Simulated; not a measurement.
# TaSeS (P3m1): notebook

The runs below take TaSeS through single point, with PBEsol.

All numbers are computed with an electronic-structure code; they aren't measurements. Logs are shortened: lines on timing, memory, paths and dates and some standing lists are left out, and cuts for length are marked.

### Step 1. Starting point

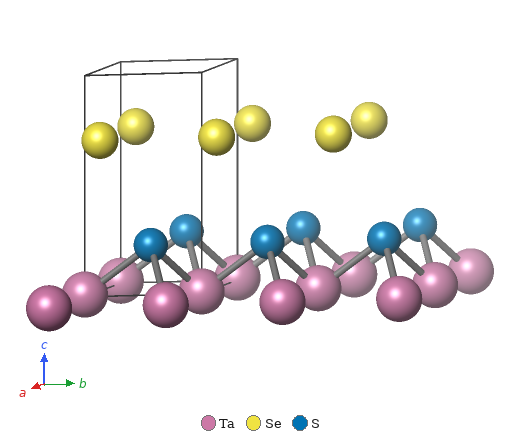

The structure, seen slightly off an axis (tantalum pink, selenium yellow, sulfur blue).

The cell comes from a database or a generator and needn't be the stable form of this composition.

### Step 2. Single point, PBEsol, 20.47 Å³/atom (volume scaled by 0.94)

The input, input.yaml:

```yaml
crystal:
  lattice:
    - [3.3632401885, 0.0, 0.0]
    - [-1.6816200943, 2.9126514423, 0.0]
    - [0.0, 0.0, 6.2693021165]
  atoms:
    - { symbol: Ta, position: [0.0, 0.0, 0.010597] }
    - { symbol: Se, position: [0.6666666667, 0.3333333333, 0.743908] }
    - { symbol: S, position: [0.3333333333, 0.6666666667, 0.245495] }
kpoints:
  mp_grid: { grid: [9, 9, 4] }
scf:
  occupations: { method: fermi_dirac, width: 0.05 }
hamiltonian:
  xc: pbesol
  pseudopotentials: { kind: all_electron, lapw: { basis_error: 0.001 } }
output:
  forces: true
  stress: true
  eigenvalues: true
```

Potentials or basis: all-electron LAPW, scalar-relativistic.

Run with:

```
dft run input.yaml --threads 2 --pin off --max-ram 8192MiB --backend cpu --events-out ev --progress --plain --runs-dir out
```

The program printed:

```text
Warning: RAYON_NUM_THREADS=2 ignored (pool sized by the plan → 2); use --threads N
LAPW: plane waves up to 8.962 Å⁻¹, error target 1.0e-3 eV per atom; small_component_spin mean_spin; S in spheres of 1.089 Å, 14 of its electrons in bands, Dirac shells []; Se in spheres of 1.214 Å, 24 of its electrons in bands, Dirac shells []; Ta in spheres of 1.348 Å, 43 of its electrons in bands, Dirac shells [] (how accurate: hamiltonian.pseudopotentials.lapw.basis_error, Limitations)
Engine: dft, aarch64-unknown-linux-gnu
Pseudopotentials: kind: all_electron
Pseudopotential: Ta, LAPW, valence charge 43, lapw/all_electron/scalar/gaussian/Ta, Koelling and Harmon's equation, gaussian nucleus
Pseudopotential: Se, LAPW, valence charge 24, lapw/all_electron/scalar/gaussian/Se, Koelling and Harmon's equation, gaussian nucleus
Pseudopotential: S, LAPW, valence charge 14, lapw/all_electron/scalar/gaussian/S, Koelling and Harmon's equation, gaussian nucleus
Functional definition: PBEsol
  exchange = pbesol_x
  correlation = pbesol_c
Crystal: 3 atoms, lattice volume = 61.414 Å³
Basis set: ecut = 306.03065719648964 eV, 737 PW (Γ), exchange–correlation at level 2
Bands: 49, of which v1, the nominal top of the filled ones, is band 41 counted from 1 (40 counted from 0)
Symmetry: 6 space group operations
Space group: P3m1 (ITA 156), of the structure as read, at distance tolerance 3.9e-5 Å
k-points: 43 of 324 (time reversal used)
Non-local potential: Ta, projectors of the file, none
Non-local potential: Se, projectors of the file, none
Non-local potential: S, projectors of the file, none
Initial density: superposition of atomic densities (chi_scale 0.1, normalization cell, long waves kept (reshape's long-wave potential 0.28 eV rms))
Initial wavefunctions: plane waves of lowest kinetic energy (no species holds an atomic orbital)
Functional: x = pbesol(κ = 0.804, μ = 0.12345679012345678), c = pbesol(β = 0.046)
iter 1 solved again at ethr=1.26e-3 eV; its pass at ethr=1.00e-1 eV (dr2=1.02e0 eV) is discarded
SCF iter   1: F=—  HF=-501372.970906 eV  |F-HF|=—  |Δ(HF+E_count)|=         —  Δρ=3.59e-2  dr2=1.02e0  ethr=1.26e-3  ⟨swp⟩=2.0  Hψ=13152  notcnv=0
preconditioner: auto → LDOS  [metal: Δε(μ)=0.023 eV  Ē_g=17.274 eV  σ=0.050 eV  W_gap=0.11  n_scr=22 (ndim 8)  ℏωp=26.4 eV  f_vac=0.160  D(μ)=1.68/eV (n_scr^D=10)  β→1.0]
SCF iter   2: F=—  HF=-501372.700657 eV  |F-HF|=—  |Δ(HF+E_count)|=   2.70e-1  Δρ=1.79e-2  dr2=2.71e-1  ethr=1.26e-3  ⟨swp⟩=3.0  Hψ=7040  notcnv=0
iter 3 solved again at ethr=3.29e-5 eV; its pass at ethr=3.35e-4 eV (dr2=2.66e-2 eV) is discarded
SCF iter   3: F=—  HF=-501372.585907 eV  |F-HF|=—  |Δ(HF+E_count)|=   1.15e-1  Δρ=5.63e-3  dr2=2.66e-2  ethr=3.29e-5  ⟨swp⟩=2.0  Hψ=11171  notcnv=0
SCF iter   4: F=—  HF=-501372.545465 eV  |F-HF|=—  |Δ(HF+E_count)|=   4.04e-2  Δρ=2.90e-3  dr2=6.71e-3  ethr=3.29e-5  ⟨swp⟩=2.0  Hψ=6113  notcnv=0
SCF iter   5: F=—  HF=-501372.541091 eV  |F-HF|=—  |Δ(HF+E_count)|=         —  Δρ=7.90e-4  dr2=4.98e-4  ethr=8.29e-6  ⟨swp⟩=2.5  Hψ=6147  notcnv=0
the basis was enlarged: its passes take 170.4 KiB over the memory plan, 2 of 2 planned eigensolver slots
SCF iter   6: F=—  HF=-501372.540977 eV  |F-HF|=—  |Δ(HF+E_count)|=   1.13e-4  Δρ=1.78e-4  dr2=3.37e-5  ethr=6.14e-7  ⟨swp⟩=2.0  Hψ=6111  notcnv=0
SCF iter   7: F=—  HF=-501372.540968 eV  |F-HF|=—  |Δ(HF+E_count)|=   9.21e-6  Δρ=5.51e-5  dr2=1.97e-6  ethr=4.16e-8  ⟨swp⟩=2.0  Hψ=6113  notcnv=0
SCF iter   8: F=—  HF=-501372.540968 eV  |F-HF|=—  |Δ(HF+E_count)|=   1.09e-7  Δρ=1.52e-5  dr2=2.27e-7  ethr=2.43e-9  ⟨swp⟩=2.0  Hψ=6112  notcnv=0
SCF iter   9: F=-501372.540968 eV  HF=-501372.540968 eV  |F-HF|=7.10e-9  |Δ(HF+E_count)|=   1.58e-7  Δρ=4.39e-6  dr2=8.79e-9  ethr=2.81e-10  ⟨swp⟩=2.0  Hψ=6112  notcnv=0
SCF 1 converged in 9 iterations: F = -501372.540968 eV  dr2 = 8.79e-9
SCF converged after 9 iterations
Free energy (F): -501372.540968 eV
Harris-Foulkes:  -501372.540968 eV  (|F-HF|=7.10e-9)
Internal energy: -501372.525971 eV  (E = F + TS)
E sigma→0 (E₀):  -501372.533469 eV
Entropy (-TS):   -0.014997 eV (-4.999 meV/atom)
Fermi energy:    13.422831 eV
--- Per-component energies (eV) ---
  E_band       = -7284.378280
  E_kinetic    = 552289.603855
  E_xc         = -11528.320415
  E_electrostatic = -1042133.809410  (all electrons and nuclei)
  E_smearing   = -0.014997  (= −TS)
  E_closure    = 0.000000  (closes the sum)
  E_atoms      = -501351.039884  (free atoms, spherical and without spin; not in F)
  Σ components = -501372.540968   (vs F -501372.540968, Δ=0.00e0)
  Basis errors (estimates in eV, not in F): energy 3.5e-4 per atom: plane waves 3.0e-4 (1.7e-4 summed), levels above the bands 8.3e-82, relativity 3.8e-8, radial functions 5.4e-5, core shells 8.7e-8; eigenvalues (radial functions only) 1.4e-6; not estimated: angular momenta, meshes, grids; target (lapw.basis_error) 1.0e-3; muffin-tin radii S 1.089 Å, Se 1.214 Å, Ta 1.348 Å
--- Forces (eV/Å), atoms counted from 1 ---
  atom   1  Ta     0.00000000    -0.00000000    -0.01639662
  atom   2  Se     0.00000000     0.00000000    -0.51621726
  atom   3  S      0.00000000     0.00000000     0.53260868
  max |Σ_I F_I| component: 5.19e-6 eV/Å
--- Stress (GPa, compression-positive) ---
        2.563717      -0.000000       0.000000
       -0.000000       2.563717      -0.000000
        0.000000      -0.000000       3.529745
  P = ⅓ Tr σ = 2.8857 GPa (28.857 kbar)
--- Band table (eV; the first three rows and the last of 43) ---
  k-point 0: bands = ["-382.1256", "-382.1256", "-382.0983", "-203.9104", "-203.9104", "-203.8854", "-203.8815", "-203.8815", "-194.2674", "-192.0317", "-137.0863", "-137.0863", "-137.0818", "-133.9395", "-133.9395", "-133.9207", "-55.1376", "-34.3844", "-34.3844", "-34.3714", "-34.3714", "-34.3636", "-21.6507", "-21.6028", "-21.6028", "-7.0080", "-6.9789", "-6.9646", "-6.9646", "-6.9525", "-6.9438", "-6.9438", "-1.5995", "0.1257", "6.5776", "9.7762", "9.7762", "11.9352", "13.3274", "13.3274", "13.3941", "13.6300", "13.6300", "17.5355", "17.5355", "18.3345", "18.9265", "22.6633", "22.6633"]
  k-point 1: bands = ["-382.1256", "-382.1256", "-382.0983", "-203.9104", "-203.9104", "-203.8854", "-203.8815", "-203.8815", "-194.2674", "-192.0317", "-137.0863", "-137.0863", "-137.0818", "-133.9395", "-133.9395", "-133.9207", "-55.1376", "-34.3844", "-34.3844", "-34.3714", "-34.3714", "-34.3636", "-21.6508", "-21.6028", "-21.6028", "-7.0080", "-6.9789", "-6.9646", "-6.9646", "-6.9525", "-6.9438", "-6.9438", "-1.5032", "-0.0538", "7.0139", "9.7862", "9.7862", "10.8381", "13.2721", "13.2721", "13.6198", "13.6198", "14.0353", "17.6846", "17.6846", "18.6233", "19.3855", "22.7562", "22.7562"]
  k-point 2: bands = ["-382.1256", "-382.1256", "-382.0983", "-203.9104", "-203.9104", "-203.8854", "-203.8815", "-203.8815", "-194.2674", "-192.0317", "-137.0863", "-137.0863", "-137.0818", "-133.9395", "-133.9395", "-133.9207", "-55.1376", "-34.3844", "-34.3844", "-34.3714", "-34.3714", "-34.3636", "-21.6508", "-21.6028", "-21.6028", "-7.0080", "-6.9789", "-6.9646", "-6.9646", "-6.9525", "-6.9438", "-6.9438", "-1.3819", "-0.2535", "7.6282", "9.7963", "9.7963", "9.8626", "13.2184", "13.2184", "13.6100", "13.6100", "14.3586", "17.8393", "17.8393", "18.8729", "20.1743", "22.3174", "22.8229"]
  k-point 42: bands = ["-382.1256", "-382.1256", "-382.0983", "-203.9104", "-203.9104", "-203.8854", "-203.8815", "-203.8815", "-194.2674", "-192.0317", "-137.0863", "-137.0863", "-137.0818", "-133.9395", "-133.9395", "-133.9207", "-55.1238", "-34.3831", "-34.3827", "-34.3720", "-34.3715", "-34.3618", "-21.8027", "-21.7980", "-21.5842", "-6.9982", "-6.9875", "-6.9639", "-6.9630", "-6.9496", "-6.9495", "-6.9428", "0.5597", "0.5942", "8.0253", "8.0751", "8.1661", "9.6933", "9.9699", "10.0226", "14.6896", "14.7526", "14.9291", "18.3408", "18.5637", "20.5309", "21.0974", "21.2289", "21.5689"]
```

Wall time 29 s (2 threads of Arm Neoverse V2, shared host); peak memory 0.5 GiB.

Results:

```yaml
Free_energy: -501372.5410 eV
Pressure: 2.9 GPa
Largest_force: 0.533 eV/Å
Band_gap_on_the_k_mesh: none (metal or under the smearing width)
```

Caveat: this functional lacks dispersion, which binds the layers, so pressure and spacing across them come out too large; an odd number of electrons without spin polarisation forces a metal; a magnetic or distorted state may lie lower.

### Step 3. Single point, PBEsol, 20.91 Å³/atom (volume scaled by 0.96)

Edit input.yaml of step 2 so:

```diff
@@ -2,5 +2,5 @@
   lattice:
-    - [3.3632401885, 0.0, 0.0]
-    - [-1.6816200943, 2.9126514423, 0.0]
-    - [0.0, 0.0, 6.2693021165]
+    - [3.3869257589, 0.0, 0.0]
+    - [-1.6934628795, 2.933163748, 0.0]
+    - [0.0, 0.0, 6.313453586]
   atoms:
```

Potentials or basis: all-electron LAPW, scalar-relativistic.

Run with:

```
dft run input.yaml --threads 2 --pin off --max-ram 8192MiB --backend cpu --events-out ev --progress --plain --runs-dir out
```

Run time: 29 s. Hardware: 2 threads of Arm Neoverse V2, shared host; peak memory 0.5 GiB.

The run converged. Its results:

```
Free energy            : -501372.5534 eV
Pressure               : 0.2 GPa
Largest force          : 0.196 eV/Å
Band gap on the k mesh : none (metal or under the smearing width)
```

Caveat: this functional lacks dispersion, which binds the layers, so pressure and spacing across them come out too large; an odd number of electrons without spin polarisation forces a metal; a magnetic or distorted state may lie lower.

### Step 4. Single point, PBEsol, 21.34 Å³/atom (volume scaled by 0.98)

Edit input.yaml of step 3 so:

```diff
@@ -2,5 +2,5 @@
   lattice:
-    - [3.3869257589, 0.0, 0.0]
-    - [-1.6934628795, 2.933163748, 0.0]
-    - [0.0, 0.0, 6.313453586]
+    - [3.4102846058, 0.0, 0.0]
+    - [-1.7051423029, 2.9533931028, 0.0]
+    - [0.0, 0.0, 6.3569960212]
   atoms:
```

Run with:

```
dft run input.yaml --threads 2 --pin off --max-ram 8192MiB --backend cpu --events-out ev --progress --plain --runs-dir out
```

Run time: 29 s. Hardware: 2 threads of Arm Neoverse V2, shared host; peak memory 0.5 GiB.

The run converged. Its results:

```
Free energy            : -501372.5452 eV
Pressure               : -2.2 GPa
Largest force          : 0.132 eV/Å
Band gap on the k mesh : none (metal or under the smearing width)
```

Caveat: this functional lacks dispersion, which binds the layers, so pressure and spacing across them come out too large; an odd number of electrons without spin polarisation forces a metal; a magnetic or distorted state may lie lower.

### Step 5. Single point, PBEsol, 21.78 Å³/atom

Edit input.yaml of step 4 so:

```diff
@@ -2,5 +2,5 @@
   lattice:
-    - [3.4102846058, 0.0, 0.0]
-    - [-1.7051423029, 2.9533931028, 0.0]
-    - [0.0, 0.0, 6.3569960212]
+    - [3.4333277683, 0.0, 0.0]
+    - [-1.7166638842, 2.9733490669, 0.0]
+    - [0.0, 0.0, 6.39995]
   atoms:
```

Run with:

```
dft run input.yaml --threads 2 --pin off --max-ram 8192MiB --backend cpu --events-out ev --progress --plain --runs-dir out
```

Wall time 29 s (2 threads of Arm Neoverse V2, shared host); peak memory 0.5 GiB.

It converged, with:

```
Free energy            : -501372.5184 eV
Pressure               : -4.3 GPa
Largest force          : 0.420 eV/Å
Band gap on the k mesh : none (metal or under the smearing width)
```

Caveat: this functional lacks dispersion, which binds the layers, so pressure and spacing across them come out too large; an odd number of electrons without spin polarisation forces a metal; a magnetic or distorted state may lie lower.

### Step 6. Single point, PBEsol, 22.21 Å³/atom (volume scaled by 1.02)

Edit input.yaml of step 5 so:

```diff
@@ -2,5 +2,5 @@
   lattice:
-    - [3.4333277683, 0.0, 0.0]
-    - [-1.7166638842, 2.9733490669, 0.0]
-    - [0.0, 0.0, 6.39995]
+    - [3.4560657009, 0.0, 0.0]
+    - [-1.7280328505, 2.9930406942, 0.0]
+    - [0.0, 0.0, 6.44233501]
   atoms:
```

Potentials or basis: all-electron LAPW, scalar-relativistic.

Run with:

```
dft run input.yaml --threads 2 --pin off --max-ram 8192MiB --backend cpu --events-out ev --progress --plain --runs-dir out
```

Wall time 29 s (2 threads of Arm Neoverse V2, shared host); peak memory 0.49 GiB.

The run converged. Its results:

| Property | Result |
| --- | --- |
| Free energy | -501372.4750 eV |
| Pressure | -6.3 GPa |
| Largest force | 0.688 eV/Å |
| Band gap on the k mesh | none (metal or under the smearing width) |

Caveat: this functional lacks dispersion, which binds the layers, so pressure and spacing across them come out too large; an odd number of electrons without spin polarisation forces a metal; a magnetic or distorted state may lie lower.

### Step 7. Single point, PBEsol, 22.65 Å³/atom (volume scaled by 1.04)

Edit input.yaml of step 6 so:

```diff
@@ -2,5 +2,5 @@
   lattice:
-    - [3.4560657009, 0.0, 0.0]
-    - [-1.7280328505, 2.9930406942, 0.0]
-    - [0.0, 0.0, 6.44233501]
+    - [3.4785083149, 0.0, 0.0]
+    - [-1.7392541575, 3.012476568, 0.0]
+    - [0.0, 0.0, 6.4841695265]
   atoms:
```

Run with:

```
dft run input.yaml --threads 2 --pin off --max-ram 8192MiB --backend cpu --events-out ev --progress --plain --runs-dir out
```

Wall time 28 s (2 threads of Arm Neoverse V2, shared host); peak memory 0.49 GiB.

The run converged. Its results:

```yaml
Free_energy: -501372.4167 eV
Pressure: -8.0 GPa
Largest_force: 0.935 eV/Å
Band_gap_on_the_k_mesh: none (metal or under the smearing width)
```

Caveat: this functional lacks dispersion, which binds the layers, so pressure and spacing across them come out too large; an odd number of electrons without spin polarisation forces a metal; a magnetic or distorted state may lie lower.

### Step 8. Single point, PBEsol, 23.08 Å³/atom (volume scaled by 1.06)

Edit input.yaml of step 7 so:

```diff
@@ -2,5 +2,5 @@
   lattice:
-    - [3.4785083149, 0.0, 0.0]
-    - [-1.7392541575, 3.012476568, 0.0]
-    - [0.0, 0.0, 6.4841695265]
+    - [3.5006650161, 0.0, 0.0]
+    - [-1.7503325081, 3.0316648341, 0.0]
+    - [0.0, 0.0, 6.5254710829]
   atoms:
```

Run with:

```
dft run input.yaml --threads 2 --pin off --max-ram 8192MiB --backend cpu --events-out ev --progress --plain --runs-dir out
```

It took 28 s on 2 threads of Arm Neoverse V2, shared host; peak memory 0.49 GiB.

The run converged. Its results:

```
Free energy            : -501372.3449 eV
Pressure               : -9.6 GPa
Largest force          : 1.164 eV/Å
Band gap on the k mesh : none (metal or under the smearing width)
```

Caveat: this functional lacks dispersion, which binds the layers, so pressure and spacing across them come out too large; an odd number of electrons without spin polarisation forces a metal; a magnetic or distorted state may lie lower.
